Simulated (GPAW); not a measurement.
```
CELL_PARAMETERS angstrom
3.56680 0.00000 0.00000
0.00000 3.56680 0.00000
0.00000 0.00000 3.56680
ATOMIC_POSITIONS crystal
C 0.00000 0.00000 0.00000
C 0.50000 0.50000 0.00000
C 0.50000 0.00000 0.50000
C 0.00000 0.50000 0.50000
C 0.25000 0.25000 0.25000
C 0.75000 0.75000 0.25000
C 0.75000 0.25000 0.75000
C 0.25000 0.75000 0.75000
```

Space group Fd-3m.

Level of theory: Kohn-Sham DFT of a periodic cell, PBE with D4, GPAW PAW data sets (gpaw-data 1.2.1) (GPAW).

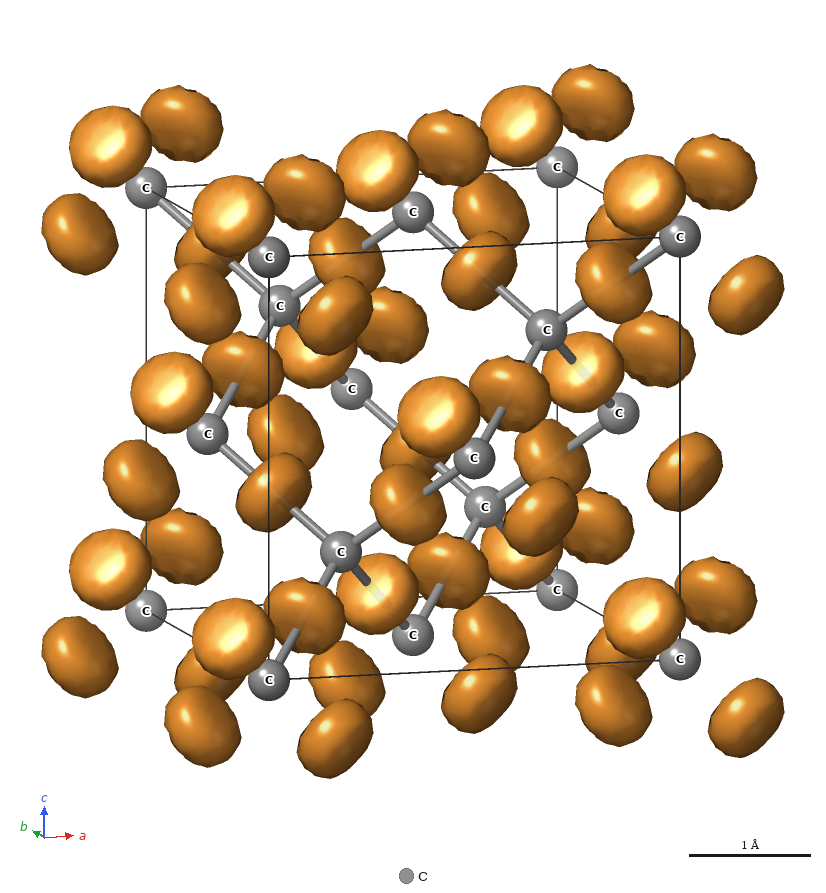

C. Isosurface of the ELF at 0.85 (orange), seen slightly off an axis. Core shells and regions of very low density are left out. Sticks mark near contacts.

Core electrons are frozen (PAW), and the valence fields are smoothed inside the atomic spheres.

**Identify the bonds, lone pairs and shells in this picture.**

At this value the surface marks out 16 regions between bonded C–C atoms (shared pairs), counted in one cell of 8 atoms. Regions shared between cells count once. Along the contacts the grid gives the following. C–C (1.54 Å): the ELF peaks at about 0.95 between the atoms (localised, covalent bonding).

Cost: the PBE+D4 relaxation behind this (2 atoms in its input) took 11 min of wall time on one thread of Intel Xeon 6975P-C (Granite Rapids). The host was shared with other jobs, which can slow a run.
